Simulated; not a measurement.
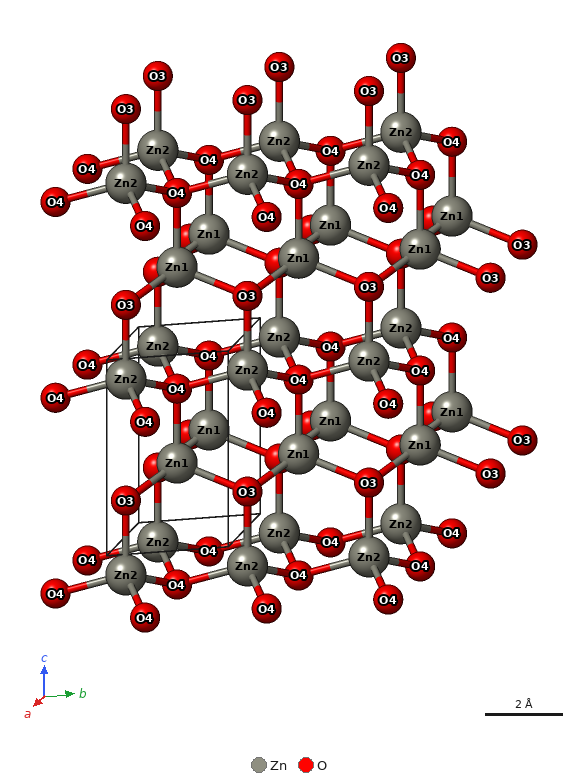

**Figure 1.** The structure (ball-and-stick view of the cell of the calculation, repeated 2 × 3 × 2, seen slightly off an axis; bonded neighbours outside the cell are drawn too; atoms are numbered from 1 in the order of the input). Near neighbours in the crystal (not all of them lie inside the picture): Zn has 4 O at 2.00 to 2.01 Å; O has 4 Zn at 2.00 to 2.01 Å.

**Two runs on ZnO**

System: ZnO (4 atoms in the cell).
Method of the first run: DFT, PBE, plane waves, PAW, no spin polarisation.

The structure derives from an entry of the Crystallography Open Database. Text and figures count atoms from 1; the logs count them from 0 in places.

Input, the first run:
```yaml
crystal:
  lattice:
    - [3.2794860118, 0.0, 0.0]
    - [-1.6397430059, 2.8401181976, 0.0]
    - [0.0, 0.0, 5.2932739711]
  atoms:
    - { symbol: Zn, position: [0.3333333333, 0.6666666667, 0.4999685881] }
    - { symbol: Zn, position: [0.6666666667, 0.3333333333, -3.14119e-05] }
    - { symbol: O, position: [0.6666666667, 0.3333333333, 0.3790414119] }
    - { symbol: O, position: [0.3333333333, 0.6666666667, 0.8790414119] }
basis:
  ecutwfc: 420
kpoints:
  mp_grid: { grid: [9, 9, 6] }
hamiltonian:
  xc: pbe
scf:
  occupations: { method: gaussian, width: 0.02 }
  n_extra_bands: 2
output:
  forces: true
  eigenvalues: true
  stress: true
```

Command:
```bash
dft run input.yaml --threads 1 --pin off --max-ram 2560MiB --backend cpu --events-out ev --progress --plain --runs-dir out
```

Hardware: 1 thread of Arm Neoverse V1, 24 GiB of memory available, shared host.

Output, shortened to warnings, some set-up lines, iterations and results (the first run):
```
Basis set: ecut = 420 eV, 989 PW (Γ), exchange–correlation on 48×48×72 points (8 copies of the dense FFT grid, shifted against one another)
Symmetry: 12 space group operations
k-points: 48 of 486 (time reversal used)
Initial density: superposition of atomic densities (neutral atoms: chi_scale 0, normalization atom), corrected by the library's trained network
[...]
SCF iter   1: F=—  HF=-7773.691471 eV  |F-HF|=—  |Δ(HF+E_count)|=         —  Δρ=6.22e-4  dr2=6.67e-5  ethr=1.77e-3  ⟨swp⟩=6.0  Hψ=4154  notcnv=0
SCF iter   2: F=—  HF=-7773.692938 eV  |F-HF|=—  |Δ(HF+E_count)|=   1.47e-3  Δρ=4.15e-4  dr2=2.82e-5  ethr=1.85e-7  ⟨swp⟩=3.0  Hψ=2825  notcnv=0
SCF iter   3: F=—  HF=-7773.693002 eV  |F-HF|=—  |Δ(HF+E_count)|=   6.42e-5  Δρ=2.47e-4  dr2=1.29e-5  ethr=7.83e-8  ⟨swp⟩=2.0  Hψ=1728  notcnv=0
SCF iter   4: F=—  HF=-7773.693051 eV  |F-HF|=—  |Δ(HF+E_count)|=   4.89e-5  Δρ=6.49e-5  dr2=1.21e-6  ethr=3.57e-8  ⟨swp⟩=2.0  Hψ=1715  notcnv=0
SCF iter   5: F=—  HF=-7773.693055 eV  |F-HF|=—  |Δ(HF+E_count)|=   3.48e-6  Δρ=1.70e-5  dr2=9.42e-8  ethr=3.37e-9  ⟨swp⟩=2.0  Hψ=1726  notcnv=0
SCF iter   6: F=-7773.693055 eV  HF=-7773.693055 eV  |F-HF|=3.24e-8  |Δ(HF+E_count)|=   4.81e-7  Δρ=1.28e-5  dr2=6.22e-8  ethr=2.62e-10  ⟨swp⟩=5.1  Hψ=4384  notcnv=0
SCF 1 converged in 6 iterations: F = -7773.693055 eV  dr2 = 6.22e-8
SCF converged after 6 iterations
Free energy (F): -7773.693055 eV
Harris-Foulkes:  -7773.693055 eV  (|F-HF|=3.24e-8)
Internal energy: -7773.693055 eV  (E = F + TS)
E sigma→0 (E₀):  -7773.693055 eV
Fermi energy:    7.080778 eV
--- Per-component energies (eV) ---
  E_band       = 50.907982
  E_kinetic    = 610.040790
  E_local      = -4056.036263  (includes V_loc(G=0)·N_el)
  E_nonlocal   = 1335.262462
  E_hartree    = 1665.285785
  E_xc         = -419.300293
  E_vxc        = -288.962255  (∫ρ·V_xc dr)
  E_paw        = -3980.688912  (= ΣΔE_a)
  E_vpaw       = -879.968044  (= ΣTr[D̂ρ^β])
  E_aug_tail   = 0.004160  (compensation charges beyond the density's cutoff)
  E_ewald      = -2928.260785
  E_smearing   = -0.000000  (= −TS)
  E_closure    = 0.000000  (closes the sum)
  Σ components = -7773.693055   (vs F -7773.693055, Δ=0.00e0)
--- Forces (eV/Å), atoms counted from 1 ---
  atom   1  Zn    -0.00000000    -0.00000000    -0.00066339
  atom   2  Zn    -0.00000000     0.00000000    -0.00066339
  atom   3  O      0.00000000    -0.00000000     0.00065220
  atom   4  O     -0.00000000     0.00000000     0.00065220
  max |Σ_I F_I| component: 2.24e-5 eV/Å
--- Stress (GPa, compression-positive) ---
        0.001756       0.000000      -0.000000
        0.000000       0.001756       0.000000
       -0.000000       0.000000       0.019489
  P = ⅓ Tr σ = 0.0077 GPa (0.077 kbar)
```

The input of the second run differs as follows (lines with − go, lines with + come):
```diff
-    - [3.2794860118, 0.0, 0.0]
-    - [-1.6397430059, 2.8401181976, 0.0]
-    - [0.0, 0.0, 5.2932739711]
+    - [3.177992834, 0.0, 0.0]
+    - [-1.588996417, 2.7522225273, 0.0]
+    - [0.0, 0.0, 5.1294583018]
-  n_extra_bands: 2
+  convergence: { dr2_threshold: 1.0e-09 }
```

What does this change do to the results?

With the same functional and potentials, the second run lies 47.7 meV per atom higher. The gap on the mesh goes from 0.74 to 0.88 eV. The pressure goes from 0.01 to 14.99 GPa. The volume per atom goes from 12.33 to 11.22 Å³. The SCF takes 8 iterations against 6. The plane waves at Γ go from 989 to 881.

Output, shortened to warnings, some set-up lines, iterations and results (the second run):
```
Warning: output.stress: scf.convergence.dr2_threshold = 1e-9 eV is looser than the 4e-10 eV advised for a printed stress (1e-10 eV for each atom of the cell: 4). What an SCF threshold leaves in a stress goes as its square root, and in the free energy as the threshold itself, and one threshold admits the most on a small cell: of the crystals measured, under no hybrid functional and no lock of the …
Basis set: ecut = 420 eV, 881 PW (Γ), exchange–correlation on 48×48×72 points (8 copies of the dense FFT grid, shifted against one another)
Symmetry: 12 space group operations
k-points: 48 of 486 (time reversal used)
Initial density: superposition of atomic densities (neutral atoms: chi_scale 0, normalization atom), corrected by the library's trained network
[...]
SCF iter   1: F=—  HF=-7773.501117 eV  |F-HF|=—  |Δ(HF+E_count)|=         —  Δρ=8.76e-4  dr2=1.29e-4  ethr=1.77e-3  ⟨swp⟩=6.0  Hψ=4894  notcnv=0
SCF iter   2: F=—  HF=-7773.502224 eV  |F-HF|=—  |Δ(HF+E_count)|=   1.11e-3  Δρ=4.27e-4  dr2=2.72e-5  ethr=3.59e-7  ⟨swp⟩=2.6  Hψ=2562  notcnv=0
SCF iter   3: F=—  HF=-7773.502396 eV  |F-HF|=—  |Δ(HF+E_count)|=   1.72e-4  Δρ=2.45e-4  dr2=1.19e-5  ethr=7.55e-8  ⟨swp⟩=2.0  Hψ=1812  notcnv=0
SCF iter   4: F=—  HF=-7773.502441 eV  |F-HF|=—  |Δ(HF+E_count)|=   4.48e-5  Δρ=8.85e-5  dr2=2.46e-6  ethr=3.30e-8  ⟨swp⟩=2.0  Hψ=1910  notcnv=0
SCF iter   5: F=—  HF=-7773.502442 eV  |F-HF|=—  |Δ(HF+E_count)|=   1.18e-6  Δρ=2.69e-5  dr2=2.70e-7  ethr=6.84e-9  ⟨swp⟩=2.2  Hψ=1815  notcnv=0
SCF iter   6: F=—  HF=-7773.502442 eV  |F-HF|=—  |Δ(HF+E_count)|=   3.43e-7  Δρ=1.22e-5  dr2=3.59e-8  ethr=7.50e-10  ⟨swp⟩=2.0  Hψ=1864  notcnv=0
SCF iter   7: F=—  HF=-7773.502442 eV  |F-HF|=—  |Δ(HF+E_count)|=   5.07e-8  Δρ=2.01e-6  dr2=2.03e-9  ethr=9.97e-11  ⟨swp⟩=2.0  Hψ=1848  notcnv=0
SCF iter   8: F=-7773.502442 eV  HF=-7773.502442 eV  |F-HF|=2.09e-10  |Δ(HF+E_count)|=   1.57e-9  Δρ=7.06e-7  dr2=2.54e-10  ethr=2.78e-12  ⟨swp⟩=4.0  Hψ=3789  notcnv=0
SCF 1 converged in 8 iterations: F = -7773.502442 eV  dr2 = 2.54e-10
SCF converged after 8 iterations
Free energy (F): -7773.502442 eV
Harris-Foulkes:  -7773.502442 eV  (|F-HF|=2.09e-10)
Internal energy: -7773.502442 eV  (E = F + TS)
E sigma→0 (E₀):  -7773.502442 eV
Fermi energy:    8.592381 eV
--- Per-component energies (eV) ---
  E_band       = 91.242032
  E_kinetic    = 615.417049
  E_local      = -3912.955114  (includes V_loc(G=0)·N_el)
  E_nonlocal   = 1335.764519
  E_hartree    = 1611.623351
  E_xc         = -421.364297
  E_vxc        = -291.783221  (∫ρ·V_xc dr)
  E_paw        = -3980.213715  (= ΣΔE_a)
  E_vpaw       = -878.451431  (= ΣTr[D̂ρ^β])
  E_aug_tail   = 0.004221  (compensation charges beyond the density's cutoff)
  E_ewald      = -3021.778457
  E_smearing   = -0.000000  (= −TS)
  E_closure    = -0.000000  (closes the sum)
  Σ components = -7773.502442   (vs F -7773.502442, Δ=0.00e0)
--- Forces (eV/Å), atoms counted from 1 ---
  atom   1  Zn     0.00000000    -0.00000000     0.00519135
  atom   2  Zn     0.00000000     0.00000000     0.00519135
  atom   3  O     -0.00000000    -0.00000000    -0.00519326
  atom   4  O     -0.00000000     0.00000000    -0.00519326
  max |Σ_I F_I| component: 3.83e-6 eV/Å
--- Stress (GPa, compression-positive) ---
       15.031174       0.000000       0.000000
       -0.000000      15.031174       0.000000
        0.000000       0.000000      14.911702
  P = ⅓ Tr σ = 14.9914 GPa (149.914 kbar)
```

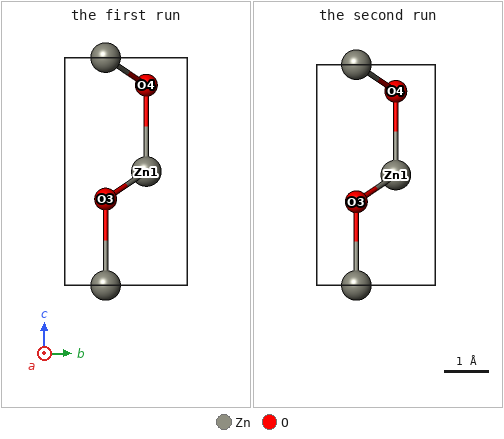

**Figure 2.** The two input geometries at one scale (ball-and-stick view of the cell of the calculation, along the a axis). The atoms keep their places relative to the cell (all moves are under 0.005 Å). Cell: a = b 3.279 → 3.178 Å (−3.1 %), c 5.293 → 5.129 Å (−3.1 %). Volume −9.0 %. Among the contacts that change: O–Zn 2.007 → 1.944 Å.

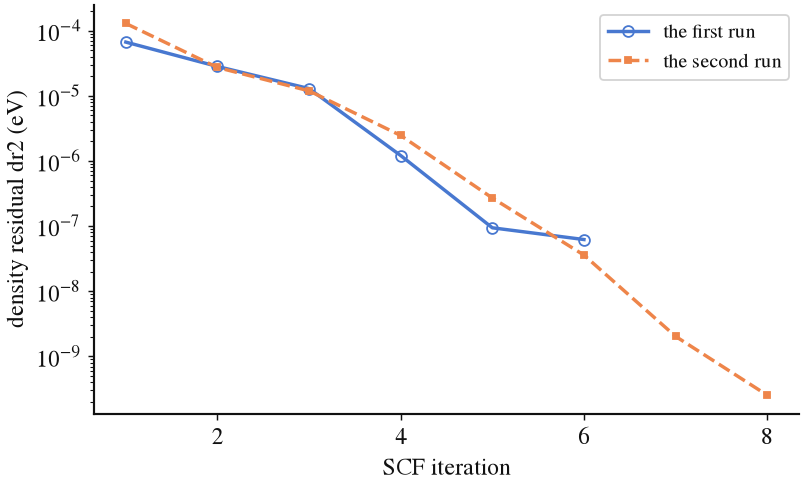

**Figure 3.** Convergence of the two runs: density residual dr2 against the SCF iteration. The first run takes 6 iterations in all, and the second run takes 8.

The two runs side by side:

```tsv
quantity	the first run	the second run
outcome	converged	converged
free energy per atom (eV)	−1943.4233	−1943.3756
gap on the mesh (eV)	0.74	0.88
pressure (GPa)	0.01	14.99
volume per atom (Å³)	12.33	11.22
largest force (eV/Å)	0.001	0.005
SCF iterations	6	8
irreducible k-points	48	48
plane waves at Γ	989	881
wall time (shared host)	4.7 s	5 s
```

For the second run: Warnings: the SCF threshold is looser than advised for the printed stress. The cell is under a pressure of 15.0 GPa at this level, so it is not at its volume of zero pressure.
